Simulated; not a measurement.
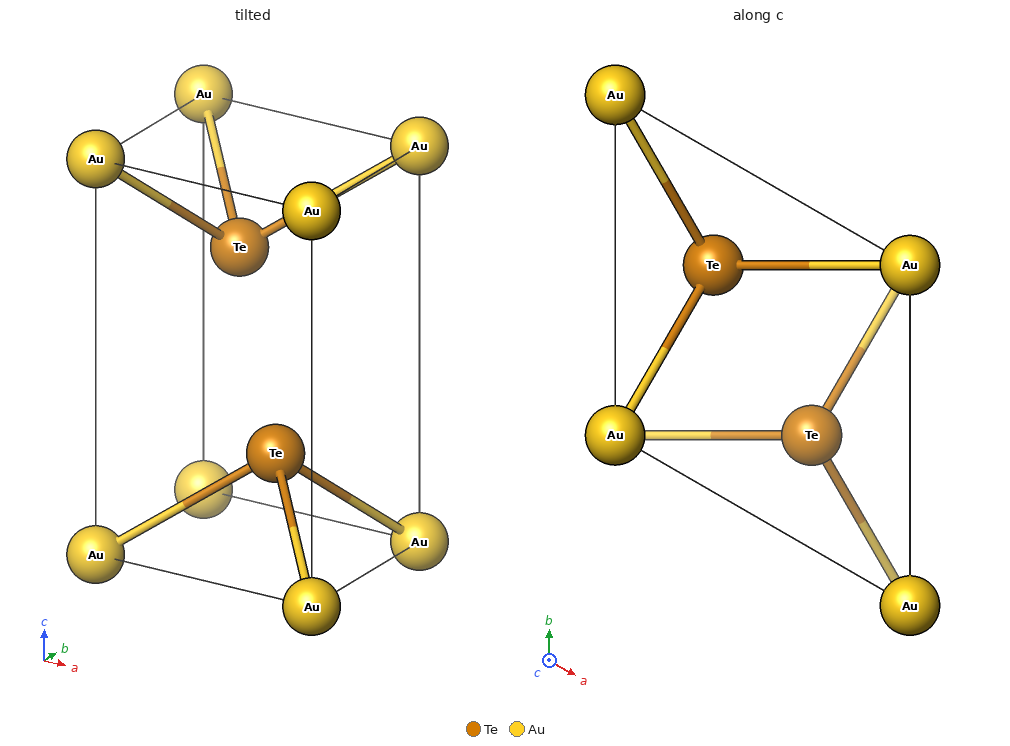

Ball-and-stick drawing of the structure, looking slightly off an axis and along the c axis. The edges of the conventional unit cell are marked. Cell: a = 4.22 Å, b = 4.22 Å, c = 5.18 Å, α = 90.00°, β = 90.00°, γ = 120.00°.

Origin of the cell: a structure as deposited in the Crystallography Open Database. Earlier steps of the study may have refined or changed the cell and positions. An electronic-structure calculation with the program was run on it.

Describe the crystal.

It has the composition Te2Au. It belongs to space group P-3m1 (No. 164) and has a primitive hexagonal lattice. Its structure type: cadmium iodide (CdI₂, 1T) type. The cell has 3 atoms, namely 2 Te, 1 Au. Each Te has three Au in a trigonal pyramidal arrangement at about 2.9 Å. The coordination shell of Au holds six Te in a distorted octahedral arrangement at about 2.9 Å. The contacts within bonding distance build Te2Au layers parallel to (001).

The numbers come from DFT PBE, scalar-relativistic, plane waves, PAW, using a kinetic-energy cutoff of 420 eV, a 12×12×8 mesh of k-points, Gaussian smearing of 0.1 eV, no spin polarisation.

What is the band gap, if any?

No gap: in this calculation bands cross the Fermi level.

What charge does Bader's analysis assign to each element?

Te +0.15 e; Au -0.30 e.

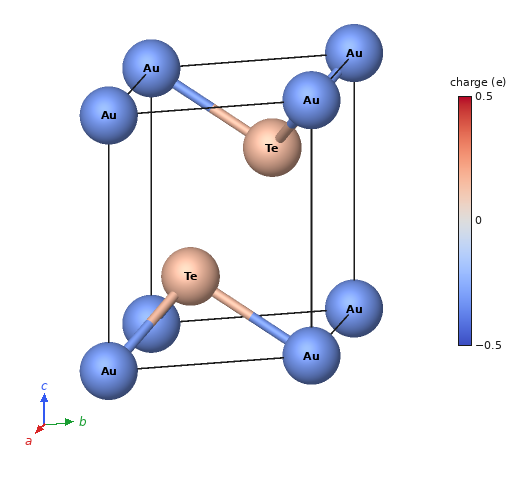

The atoms coloured by those charges. The run's cell of 3 atoms is drawn.

Is this an equilibrium geometry for the method given?

Yes. All forces vanish to within 0.01 eV/Å. The pressure is 0.0 GPa, close to zero.

A run of the PBE single point behind this (3 atoms in its input) needed 76 s on one thread of Arm Neoverse V1, with a peak memory of 0.78 GiB. Launch command: `dft run input.yaml --threads 1 --pin off --max-ram 2560MiB --backend cpu --events-out ev --progress --plain --runs-dir out`. The host was shared, so the time is rough. The program was a development build.
